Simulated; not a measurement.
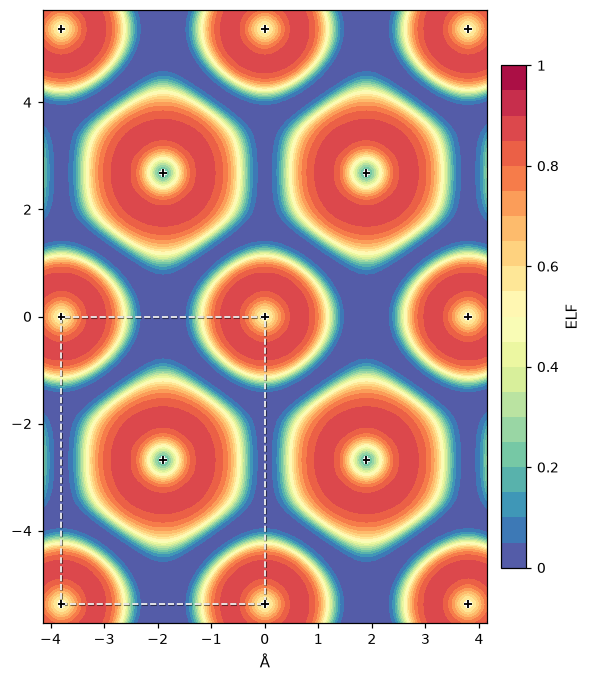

The ELF on a plane through atoms (crosses mark nuclei in the plane).

Computed with DFT PBE, scalar-relativistic, plane waves, PAW.

Candidates:
A. CdTe, a = 6.62 Å, b = 6.62 Å, c = 6.62 Å, α = 90.00°, β = 90.00°, γ = 90.00°. Space group F-43m.
B. KCl, a = 3.80 Å, b = 3.80 Å, c = 3.80 Å, α = 90.00°, β = 90.00°, γ = 90.00°. Space group Pm-3m; changed on purpose from its base cell (volume × 0.97).
C. Cd16Te15As (cell charge −1, with a compensating background) (cell with a defect), a = 11.46 Å, b = 11.46 Å, c = 11.46 Å, α = 109.47°, β = 109.47°, γ = 109.47°. 

Which candidate gave the map?

Answer. Candidate B: KCl on the (101̄) plane of the conventional cell, which holds K and Cl. K–Cl (3.29 Å): the ELF is about 0.05 at the midpoint (an ionic contact with no shared pair).

Cost: 3 timed runs behind this (inputs of 2 to 32 atoms) needed 1.5 s to 2.2 min of wall time each, on 1 to 8 threads of Intel Xeon 6975P-C (Granite Rapids) or Intel Xeon at 2.1 GHz (Emerald Rapids). The hosts were shared with other jobs. The program was a development build.
